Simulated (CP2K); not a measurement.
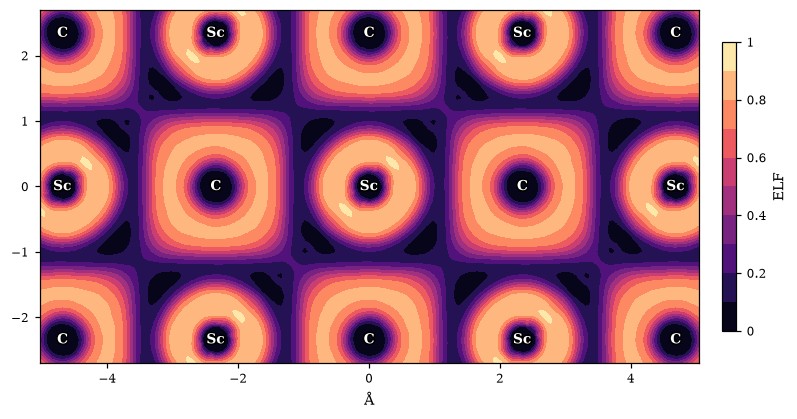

ScC. ELF on the (001) plane of the conventional cell.

Space group Fm-3m; a structure from a database of computed crystals, not necessarily the ambient phase.

Method: Kohn-Sham DFT of a periodic cell, RPBE, GTH-PBE with UZH-TZVP basis (CP2K).

In a pseudopotential calculation such maps are meaningful between the atoms, not at the nuclei.

```xyz
8
Lattice="3.3133 -1.9129 2.7053 0.0000 3.8259 2.7053 -3.3133 -1.9129 2.7053" Properties=species:S:1:pos:R:3 pbc="T T T"
Sc   -1.6567    0.9565    2.7053
Sc    0.0000   -1.9129    2.7053
Sc    0.0000    0.0000    0.0000
Sc    1.6567    0.9565    2.7053
C    -1.6567   -0.9565    1.3527
C     0.0000    0.0000    4.0580
C     0.0000    1.9129    1.3527
C     1.6567   -0.9565    1.3527
```

> Interpret the plot.

The plane passes through Sc and C nuclei. Sc–C (2.34 Å): the ELF peaks at about 0.80 in the valence shell of C, 0.7 Å from its nucleus, and is about 0.20 at the midpoint. The features right at Sc lie inside the core regions, where the map follows smoothed inner orbitals and isn't to be read closely.

The RPBE single point behind this (2 atoms in its input) took 95 s (wall time) on one thread of Arm Neoverse V2. Command: `OMP_NUM_THREADS=1 cp2k.psmp -i scc_scf.inp -o scc_scf.out`. The host was shared, so the time is rough.
